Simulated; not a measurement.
**Run report: ZrSe3, band-structure calculation (part 2 of 2)**

ZrSe3 (P2₁/m, 8 atoms in the cell); DFT PBE+D3(BJ), spin-orbit coupling, plane waves, PAW; cutoff 420 eV, 8×10×4 k-mesh, Gaussian smearing of 0.1 eV. The structure derives from an entry of the Crystallography Open Database.

Geometry of the input (Å; fractional positions):
```
5.3456  0.0000  0.0123
0.0000  3.7184  0.0000
-1.1934  0.0000  9.2635
Zr 0.2851  0.2500  0.6610
Zr 0.7149  0.7500  0.3390
Se 0.7630  0.2500  0.5562
Se 0.2370  0.7500  0.4438
Se 0.4471  0.2500  0.1705
Se 0.5529  0.7500  0.8295
Se 0.8929  0.2500  0.1601
Se 0.1071  0.7500  0.8399
```

Output, continued:
```
  k-point 1: bands = ["-38.9762", "-38.9762", "-38.9757", "-38.9757", "-38.2413", "-38.2413", "-38.2412", "-38.2412", "-38.2074", "-38.2074", "-38.2074", "-38.2074", "-38.0659", "-38.0659", "-38.0659", "-38.0659", "-38.0343", "-38.0343", "-38.0342", "-38.0342", "-37.4015", "-37.4015", "-37.4003", "-37.4003", "-37.3937", "-37.3937", "-37.3932", "-37.3932", "-37.3635", "-37.3635", "-37.3634", "-37.3634", "-37.3193", "-37.3193", "-37.3193", "-37.3193", "-37.2732", "-37.2732", "-37.2731", "-37.2731", "-37.2395", "-37.2395", "-37.2394", "-37.2394", "-37.1267", "-37.1267", "-37.1266", "-37.1266", "-37.0938", "-37.0938", "-37.0937", "-37.0937", "-36.5098", "-36.5098", "-36.5090", "-36.5090", "-36.5042", "-36.5042", "-36.5028", "-36.5028", "-36.4990", "-36.4990", "-36.4989", "-36.4989", "-18.2235", "-18.2235", "-18.2092", "-18.2092", "-16.5182", "-16.5182", "-16.4944", "-16.4944", "-16.4234", "-16.4234", "-16.4090", "-16.4090", "-4.7427", "-4.7427", "-4.4310", "-4.4310", "-2.8753", "-2.8753", "-1.8355", "-1.8355", "-1.0277", "-1.0277", "-0.9938", "-0.9938", "3.9836", "3.9836", "4.2910", "4.2910", "4.9403", "4.9403", "5.5135", "5.5135", "6.4052", "6.4052", "7.0111", "7.0111", "7.2224", "7.2224", "7.4744", "7.4744", "8.1585", "8.1585", "8.8578", "8.8578", "9.0107", "9.0107", "9.2272", "9.2272", "9.4565", "9.4565", "9.5082", "9.5082", "9.8381", "9.8381", "10.1834", "10.1834", "10.6417", "10.6417", "11.2769", "11.2769", "12.8714", "12.8714", "12.9683", "12.9683", "13.1758", "13.1758", "13.3828", "13.3828", "13.4080", "13.4080", "13.6390", "13.6390", "13.7021", "13.7021", "14.4148", "14.4148", "14.7141", "14.7141", "15.0192", "15.0192"]
  k-point 2: bands = ["-38.9762", "-38.9762", "-38.9757", "-38.9757", "-38.2413", "-38.2413", "-38.2412", "-38.2412", "-38.2074", "-38.2074", "-38.2074", "-38.2074", "-38.0659", "-38.0659", "-38.0659", "-38.0659", "-38.0343", "-38.0343", "-38.0342", "-38.0342", "-37.4015", "-37.4015", "-37.4003", "-37.4003", "-37.3937", "-37.3937", "-37.3932", "-37.3932", "-37.3635", "-37.3635", "-37.3634", "-37.3634", "-37.3193", "-37.3193", "-37.3193", "-37.3193", "-37.2732", "-37.2732", "-37.2731", "-37.2731", "-37.2395", "-37.2395", "-37.2394", "-37.2394", "-37.1267", "-37.1267", "-37.1266", "-37.1266", "-37.0938", "-37.0938", "-37.0937", "-37.0937", "-36.5098", "-36.5098", "-36.5090", "-36.5090", "-36.5042", "-36.5042", "-36.5028", "-36.5028", "-36.4990", "-36.4990", "-36.4989", "-36.4989", "-18.2235", "-18.2235", "-18.2092", "-18.2092", "-16.5181", "-16.5181", "-16.4945", "-16.4945", "-16.4234", "-16.4234", "-16.4090", "-16.4090", "-4.6713", "-4.6713", "-4.5222", "-4.5222", "-2.8480", "-2.8480", "-1.8356", "-1.8356", "-1.0284", "-1.0284", "-0.9937", "-0.9937", "4.0400", "4.0400", "4.2325", "4.2325", "4.7244", "4.7244", "5.5131", "5.5131", "6.9035", "6.9035", "7.0005", "7.0005", "7.2282", "7.2282", "7.5357", "7.5357", "8.2147", "8.2147", "8.4725", "8.4725", "8.9357", "8.9357", "9.2310", "9.2310", "9.4781", "9.4781", "9.4977", "9.4977", "9.7988", "9.7988", "10.1253", "10.1253", "10.5938", "10.5938", "11.3308", "11.3308", "12.8719", "12.8719", "12.9798", "12.9798", "13.1927", "13.1927", "13.3166", "13.3166", "13.4101", "13.4101", "13.6250", "13.6250", "13.6785", "13.6785", "14.6112", "14.6112", "14.7225", "14.7225", "15.1101", "15.1101"]
  k-point 107: bands = ["-38.9693", "-38.9693", "-38.9693", "-38.9693", "-38.2399", "-38.2399", "-38.2399", "-38.2399", "-38.2084", "-38.2084", "-38.2084", "-38.2084", "-38.0652", "-38.0652", "-38.0652", "-38.0652", "-38.0337", "-38.0337", "-38.0337", "-38.0337", "-37.4011", "-37.4011", "-37.4011", "-37.4011", "-37.3929", "-37.3929", "-37.3929", "-37.3929", "-37.3610", "-37.3610", "-37.3610", "-37.3610", "-37.3221", "-37.3221", "-37.3221", "-37.3221", "-37.2725", "-37.2725", "-37.2725", "-37.2725", "-37.2399", "-37.2399", "-37.2399", "-37.2399", "-37.1260", "-37.1260", "-37.1260", "-37.1260", "-37.0932", "-37.0932", "-37.0932", "-37.0932", "-36.5096", "-36.5096", "-36.5096", "-36.5096", "-36.5033", "-36.5033", "-36.5033", "-36.5033", "-36.4984", "-36.4984", "-36.4984", "-36.4984", "-18.2527", "-18.2527", "-18.2527", "-18.2527", "-16.5754", "-16.5754", "-16.5754", "-16.5754", "-16.4292", "-16.4292", "-16.4292", "-16.4292", "-3.8007", "-3.8007", "-3.8007", "-3.8007", "-2.0346", "-2.0346", "-2.0346", "-2.0346", "-1.8631", "-1.8631", "-1.8631", "-1.8631", "4.9111", "4.9111", "4.9111", "4.9111", "6.1730", "6.1730", "6.1730", "6.1730", "6.4307", "6.4307", "6.4307", "6.4307", "7.2072", "7.2072", "7.2072", "7.2072", "7.5238", "7.5238", "7.5238", "7.5238", "7.8359", "7.8359", "7.8359", "7.8359", "8.4416", "8.4416", "8.4416", "8.4416", "8.6373", "8.6373", "8.6373", "8.6373", "10.3606", "10.3606", "10.3606", "10.3606", "12.6500", "12.6500", "12.6500", "12.6500", "13.0150", "13.0150", "13.0150", "13.0150", "13.4834", "13.4834", "13.4834", "13.4834", "14.1369", "14.1369", "14.1369", "14.1369", "14.8478", "14.8478", "14.8478", "14.8478"]
--- Löwdin populations: 8 sites ---
  site symbol       q [e]
     0     Zr     11.3747
     1     Zr     11.3747
     2     Se     16.3022
     3     Se     16.3022
     4     Se     16.0700
     5     Se     16.0700
     6     Se     16.0835
     7     Se     16.0835
  spilling = 0.002827 (of n_electrons = 120.000000)
```

File populations.tsv:
```
# site	symbol	l	j	q
# orbitals = lowdin
# n_electrons = 120.000000
# spilling = 0.002827
0	Zr	0_4S	0.5	1.973508
0	Zr	0_5S	0.5	0.512161
0	Zr	1_4P	0.5	1.998406
0	Zr	1_4P	1.5	3.996241
0	Zr	2_4D	1.5	1.191793
0	Zr	2_4D	2.5	1.702563
1	Zr	0_4S	0.5	1.973508
1	Zr	0_5S	0.5	0.512161
1	Zr	1_4P	0.5	1.998406
1	Zr	1_4P	1.5	3.996241
1	Zr	2_4D	1.5	1.191793
1	Zr	2_4D	2.5	1.702563
2	Se	0_4S	0.5	1.765929
2	Se	1_4P	0.5	1.543132
2	Se	1_4P	1.5	2.993339
2	Se	2_3D	1.5	3.999917
2	Se	2_3D	2.5	5.999903
3	Se	0_4S	0.5	1.765929
3	Se	1_4P	0.5	1.543132
3	Se	1_4P	1.5	2.993339
3	Se	2_3D	1.5	3.999917
3	Se	2_3D	2.5	5.999903
4	Se	0_4S	0.5	1.847922
4	Se	1_4P	0.5	1.448516
4	Se	1_4P	1.5	2.773771
4	Se	2_3D	1.5	3.999897
4	Se	2_3D	2.5	5.999877
5	Se	0_4S	0.5	1.847922
5	Se	1_4P	0.5	1.448516
5	Se	1_4P	1.5	2.773771
5	Se	2_3D	1.5	3.999897
5	Se	2_3D	2.5	5.999877
6	Se	0_4S	0.5	1.856074
6	Se	1_4P	0.5	1.451191
6	Se	1_4P	1.5	2.776473
6	Se	2_3D	1.5	3.999890
6	Se	2_3D	2.5	5.999866
7	Se	0_4S	0.5	1.856074
7	Se	1_4P	0.5	1.451191
7	Se	1_4P	1.5	2.776473
7	Se	2_3D	1.5	3.999890
7	Se	2_3D	2.5	5.999866
```

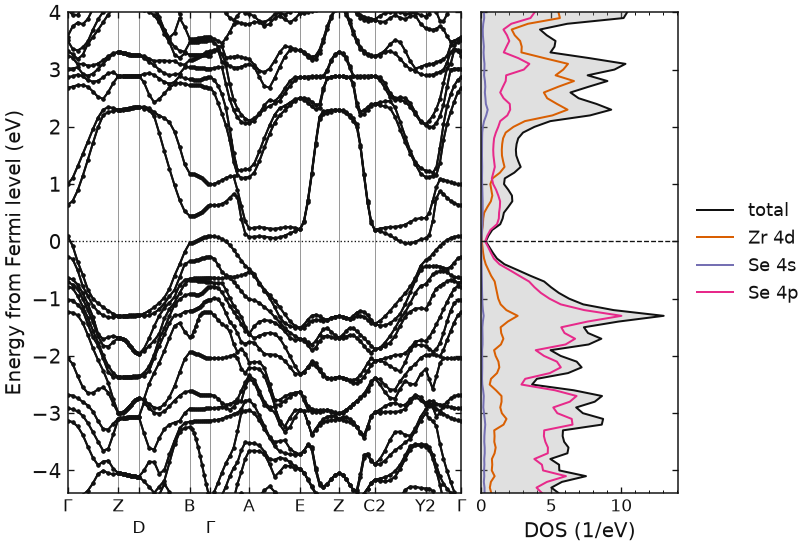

Fig. 1: Band structure along Γ–Z–D–B–Γ–A–E–Z–C2–Y2–Γ and density of states (projected on Löwdin-orthogonalised atomic shells), with energies from the Fermi level. Bands cross the Fermi level: a metal at this level of theory.

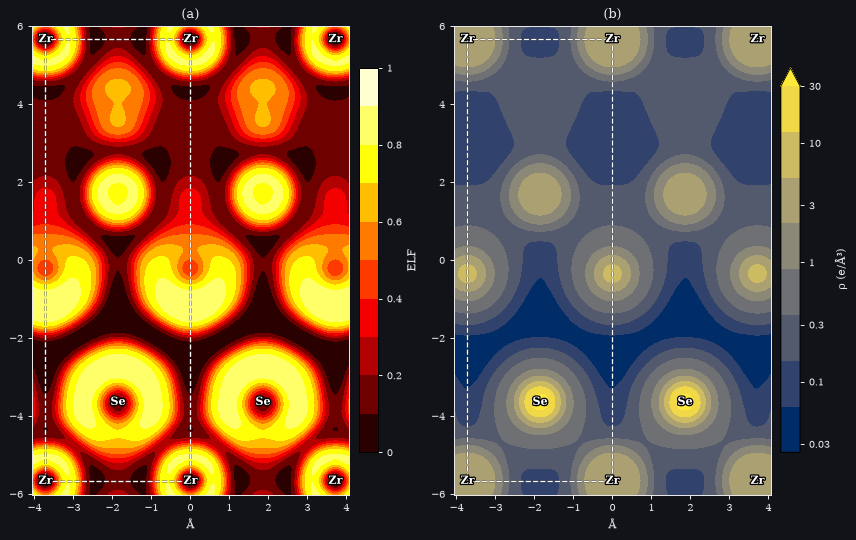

Fig. 2: (a) electron localisation function; (b) valence pseudo-density on the (101) plane of the conventional cell. The section cuts through Zr and Se sites. Zr–Se (2.75 Å): the density is about 0.35 e/Å³ at the midpoint; the ELF is about 0.45 at the midpoint; a polar contact without a shared pair, in a metal. Away from the nuclei the density in this plane falls to 0.03 e/Å³ at its lowest. The strong features right at Zr lie inside the PAW spheres (semicore, d or f shells) and say nothing about bonding. In a PAW calculation such maps are meaningful between the atoms, not at the nuclei.

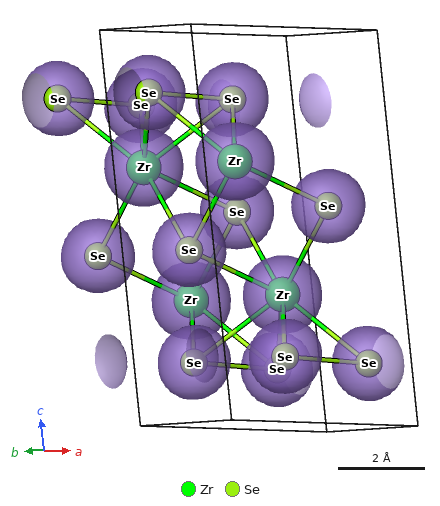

Fig. 3: Isosurface of the valence pseudo-density at 0.8 e/Å³ (purple), seen at an oblique angle. Sticks mark near contacts. The outline is the cell set on symmetry axes. At this value the density breaks into separate islands; it holds about 70 % of the electrons treated as valence (semicore included). It is pinched off along the Se–Se (2.40 Å), Zr–Se (2.72 Å) and Zr–Se (2.84 Å) contacts. On the grid the lowest density along these lines, outside the cores, is 0.58 e/Å³ (Se–Se, 2.40 Å), 0.36 e/Å³ (Zr–Se, 2.72 Å) and 0.28 e/Å³ (Zr–Se, 2.84 Å).

Run time: the PBE+D3(BJ) single point with spin-orbit coupling behind this (8 atoms in its input) took 5.2 min of wall time on 8 threads of Arm Neoverse V1, with a peak memory of 6.2 GiB. Launch command: `dft run input.yaml --threads 8 --pin off --max-ram 22528MiB --backend cpu --events-out ev --progress --plain --runs-dir out`. The host was shared, so the time is rough. The program was a development build.
